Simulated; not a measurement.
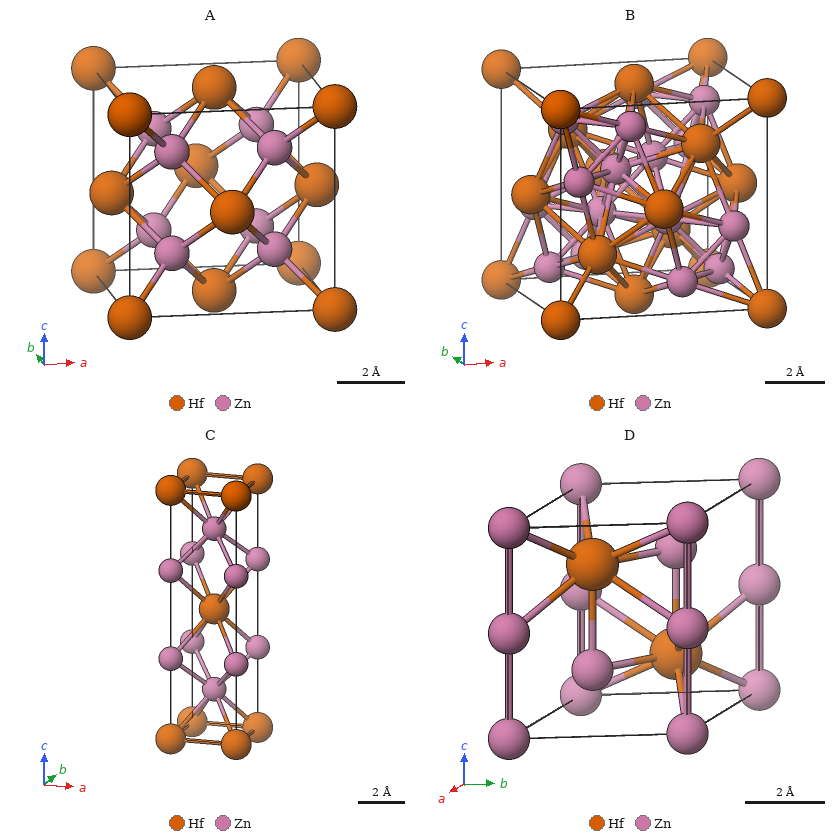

Four structures of HfZn2, each relaxed to rest (conventional cells in solid outline, small ones repeated, each panel with its own scale). Method: DFT PBE, scalar-relativistic, plane waves, PAW, without spin polarisation.

Name the structure in each panel.

Answer. A: fluorite (CaF₂ type), Fm-3m; B: cubic Laves phase (C15, MgCu₂ type), Fd-3m; C: 6 atoms a cell on a body-centred tetragonal lattice, I4/mmm; D: Ni₂In type, P6_3/mmc.

Which of these is lowest in energy, and how far above it do the others lie?

Answer. B, then C (+55 meV/atom), D (+87 meV/atom) and A (+625 meV/atom), energies at zero smearing.

Collect the results in a table.

Answer.
| panel | structure | E − E(lowest) (meV/atom) | volume (Å³/atom) | gap (eV) |
| --- | --- | --- | --- | --- |
| B | Fd-3m | 0 | 16.5 | metal |
| C | I4/mmm | 55 | 16.9 | metal |
| D | P6_3/mmc | 87 | 16.9 | metal |
| A | Fm-3m | 625 | 20.8 | metal |

Some of these may be structure types tried for this composition rather than known phases, and the most stable form need not be among them. Gaps are taken on the k-mesh, the band path or extra points of each run.

Time and hardware: 4 timed runs behind this (PBE cell relaxation; inputs of 3 to 6 atoms) took 15 s to 2.8 min of wall time each, on one thread of Arm Neoverse V2 or Intel Xeon 6975P-C (Granite Rapids), where recorded. Some hosts were shared, and the program was a development build.
